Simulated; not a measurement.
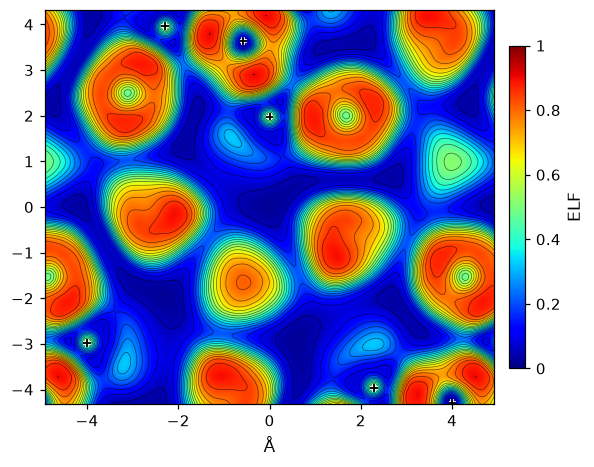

The electron localisation function on a plane through atoms (crosses mark nuclei in the plane).

Theory: DFT r2SCAN, plane waves, PAW.

Candidates:
A. InAs, a = 4.31 Å, b = 4.31 Å, c = 7.09 Å, α = 90.00°, β = 90.00°, γ = 120.00°. Space group P6₃mc; a cell that goes back to a database of computed crystals (as listed there, or changed since), not necessarily the ambient phase.
B. Si₃N₄, a = 6.47 Å, b = 6.47 Å, c = 6.47 Å, α = 90.00°, β = 90.00°, γ = 90.00°. Space group I-43d.

### Which candidate gave the map?

Candidate B: Si₃N₄ on the (111) plane of the conventional cell, which holds Si and N. Si–N (1.75 Å): the ELF peaks at about 0.90 between the atoms, as expected for a shared but strongly polarised pair.

Of two timed runs behind this, the shorter took 8.2 s of wall time and the longer 13 s, on one thread of Intel Xeon 6975P-C (Granite Rapids) or Intel Xeon Platinum 8259CL (Skylake/Cascade Lake). Shared hosts; development build.
